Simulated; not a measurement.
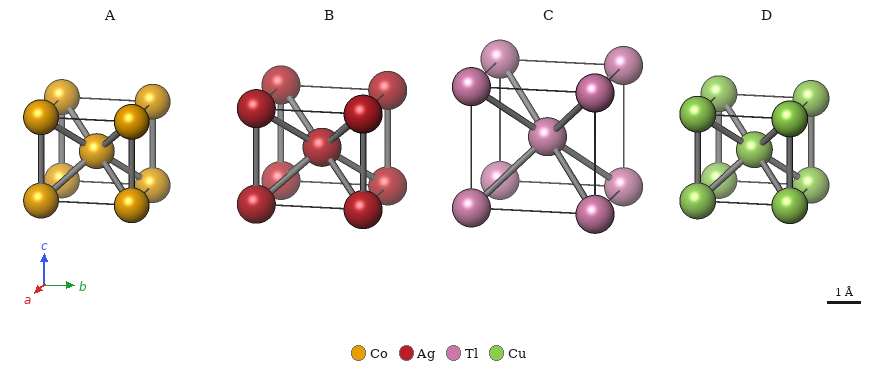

One structure type (space group I4/mmm for the parent) with different elements on its sites, each relaxed in cell and atoms to zero pressure (within 0.1 GPa). Style: ball-and-stick. Shown: the conventional cell (2 times the calculation's cell), slightly off an axis. Lengths and directions refer to the drawn axes.

Computed with an electronic-structure code, DFT PBEsol, scalar-relativistic, plane waves, PAW. Set-up: plane-wave cutoff 420 eV; occupations gaussian; smearing width 0.1 eV. The k-mesh is chosen for each cell (22×22×22, 18×18×18, 16×16×16, 20×20×20). Spin polarisation is switched on in some of the runs only.

**Give the formulas, and rank the crystals by volume per atom, smallest first.**

A = Co (10.6 Å³), D = Cu (11.4 Å³), B = Ag (16.8 Å³), C = Tl (28.6 Å³).

Cost: 4 of the runs behind this (PBEsol cell relaxation) needed 12 to 81 s of wall time each, on one thread of Intel Xeon 6975P-C (Granite Rapids). The hosts were shared with other jobs. The program was a development build.
